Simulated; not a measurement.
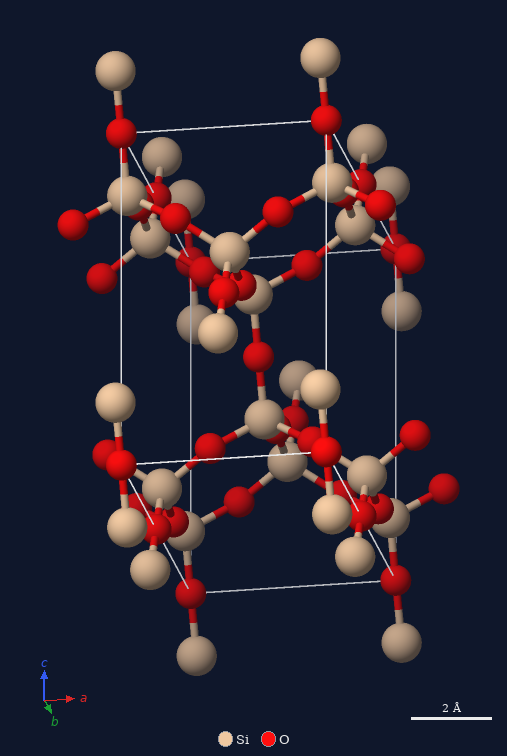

View from a general direction, drawn as a ball-and-stick model. The lines enclose the conventional unit cell; boundary atoms appear with their images. Periodic images bonded to atoms of the box are shown as well.

SiO$_{2}$, space group Imma (No. 74), a = 5.26 Å, b = 9.58 Å, c = 8.92 Å, α = 90.00°, β = 90.00°, γ = 90.00°.

The numbers come from DFT PBEsol, scalar-relativistic, plane waves, PAW, using a kinetic-energy cutoff of 420 eV, k-points about 0.23 Å⁻¹ apart, Gaussian smearing of 0.02 eV, no spin polarisation.

> How large a gap does the method give, if there is one?

An insulator at this level, with a gap of 5.50 eV on the k-mesh (the true edges may lie between mesh points, so the gap can be somewhat smaller).

It derives from a structure listed in the Materials Project. This is the structure after a relaxation with DFT PBEsol, scalar-relativistic, plane waves, PAW.

Cost: the PBEsol cell relaxation behind this (12 atoms in its input) needed 64 s on 4 threads of Arm Neoverse V2, with a peak memory of 0.8 GiB. The host was shared, and the program was a development build.
